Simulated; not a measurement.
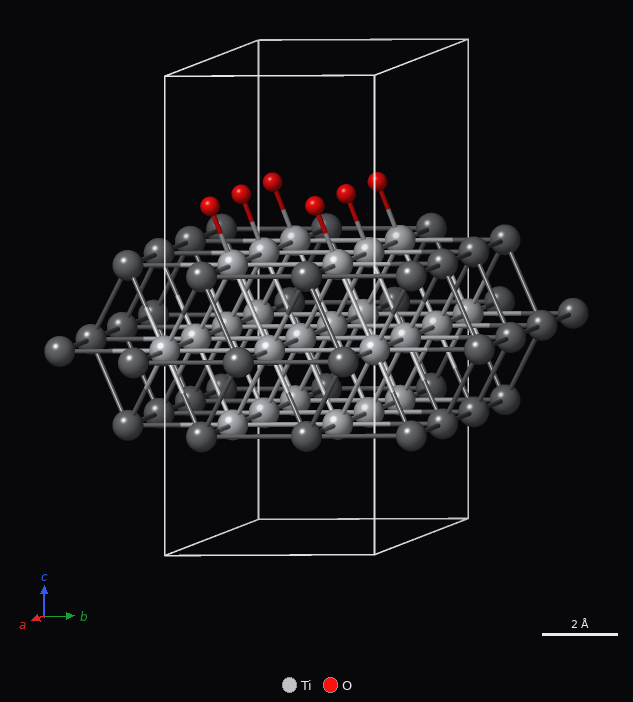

**Figure 1.** The structure as given in the input (ball-and-stick view of the 3 × 2 repeat of the cell, with the vacuum cut short, seen slightly off an axis; neighbours outside the cell are drawn fainter). An atom can appear more than once, as a periodic image.

## Geometry relaxation of Ti3O

System: Ti3O (slab, 4 atoms in the cell).
Method: DFT, PBE, plane waves, PAW, PAW set soft_1.

The structure derives from an entry of the Crystallography Open Database. The input holds or restrains some coordinates.

**The input**
```yaml
crystal:
  lattice:
    - [2.8192036113, 0.0, 0.0]
    - [-0.9397345371, 2.6579706548, 0.0]
    - [0.0, 0.0, 19.8263798066]
  atoms:
    - { symbol: Ti, position: [0.5, 0.5, 0.2017514059] }
    - { symbol: Ti, position: [0.0, 0.0, 0.3111715142] }
    - { symbol: Ti, position: [0.5, 0.5, 0.419964708] }
    - { symbol: O, position: [0.6666666667, 1.3333333333, 0.5026827844] }
basis:
  ecutwfc: 420
kpoints:
  mp_grid: { grid: [0, 10, 1] }
hamiltonian:
  xc: pbe
  pseudopotentials: { kind: paw, paw: { folder: soft_1 } }
scf:
  occupations: { method: gaussian, width: 0.1 }
  max_iter: 60
output:
  forces: true
  eigenvalues: true
relax:
  adjacent_minimum: "off"
  f_tol: 0.025
  max_steps: 16
  constraints: [{ sites: [0, 1, 2] }, { sites: [3], fix: xy }]
efield:
  axis: 3
  dipole_correction: true
  ramp_width: 0.04
```

Machine: 1 thread of Arm Neoverse V2, 24 GiB of memory available, shared host.

Command:
```bash
dft run input.yaml --threads 1 --pin off --max-ram 3072MiB --backend cpu --events-out ev --progress --plain --runs-dir out
```

**What the program printed**
```
Error: invalid value for `kpoints.mp_grid.grid`: each dimension must be in 1..=255
```

**Outcome**

- outcome: refused by the program

**Diagnosis**

A setting was made wrong on purpose: a mesh with a zero or a mesh and a spacing (`kpoints.mp_grid.grid`). The program refused the input: “invalid value for `kpoints.mp_grid.grid`: each dimension must be in 1..=255”

The run behind this (4 atoms in its input) lasted 0.06 s of wall time on one thread of Arm Neoverse V2. The machine was shared, and the program was a development build.
